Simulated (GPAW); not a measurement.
Input of the run:

```python
from ase import Atoms
from ase.dft.bandgap import bandgap
from ase.io import write
from ase.units import GPa
from gpaw import GPAW, PW, setup_paths

setup_paths.insert(0, '.')

atoms = Atoms(['Pb', 'Pb', 'O', 'O'],
              cell=[[3.99, 0.0, 0.0],
                    [0.0, 3.99, 0.0],
                    [0.0, 0.0, 5.01]],
              scaled_positions=[[0.5, 0.0, 0.76],
                                [0.0, 0.5, 0.24],
                                [0.5, 0.5, 0.0],
                                [0.0, 0.0, 0.0]],
              pbc=True)

calc = GPAW(mode=PW(800),
            xc='PBEsol',
            kpts={'size': (5, 5, 4), 'gamma': True},
            occupations={'name': 'fermi-dirac', 'width': 0.05},
            nbands=33,
            convergence={'density': 1e-05, 'energy': 1e-05},
            maxiter=150,
            txt='gpaw.txt')
atoms.calc = calc
energy = atoms.get_potential_energy()
forces = atoms.get_forces()
stress = atoms.get_stress()
calc.write('gs.gpw')
write('result.traj', atoms)
print(f'Energy: {energy:.6f} eV')
print('Forces (eV/A):')
print(forces.round(4))
print('Stress (GPa):', (stress / GPa).round(3))
print('Fermi level:', round(calc.get_fermi_level(), 4), 'eV')
print(f'Gap: {bandgap(calc)[0]:.4f} eV, direct: {bandgap(calc, direct=True)[0]:.4f} eV')

path = atoms.cell.bandpath('GXMGZRAZ,XR,MA', npoints=80, eps=1e-4)
bs_calc = calc.fixed_density(kpts=path, symmetry='off', nbands=50,
                             convergence={'bands': 'CBM+6.0', 'eigenstates': 1e-6}, txt='bands.txt')
bs = bs_calc.band_structure()
bs.write('bs.json')
print(f'Gap on the path: {bandgap(bs_calc)[0]:.4f} eV')
```

System: PbO, space group P4/nmm, 4 atoms in the cell.

Method: PBEsol, PAW data sets generated in the run's folder for this functional, no spin polarisation, no spin-orbit coupling, 5×5×4 k mesh, 800 eV cutoff, Fermi-Dirac smearing of 0.05 eV (GPAW 26.7.0).

What will the band structure look like? The path is Γ–X–M–Γ–Z–R–A–Z|X–R|M–A.

A semiconductor. The gap along this path is 1.06 eV and indirect, from the valence-band top between M and Γ to the conduction-band bottom at M; the smallest direct gap is 2.07 eV, at M. At Γ the top valence band lies only 0.01 eV lower. The top valence band spans 1.7 eV and the lowest conduction band 2.4 eV. The direct gaps are 4.36 eV at A, 2.33 eV at Γ and 4.00 eV at R.

Spin-orbit coupling is left out, which matters for Pb.

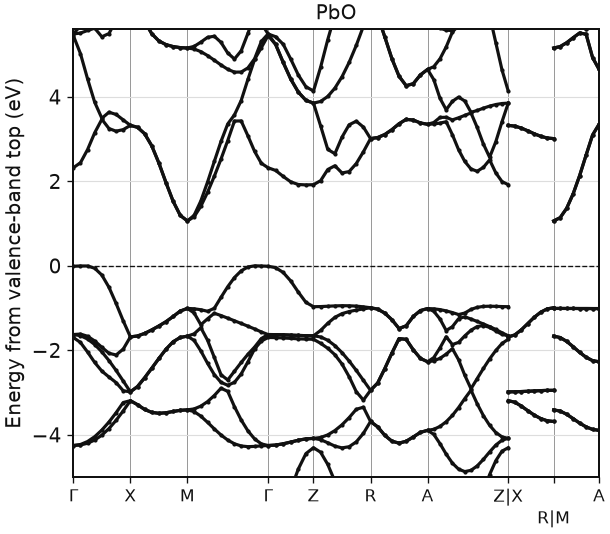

Band structure. Energies are counted from the top of the valence band.

Timing: the PBEsol band structure behind this (4 atoms in its input) needed 3.4 min of wall time on one thread of Arm Neoverse V2. The host was shared with other jobs.
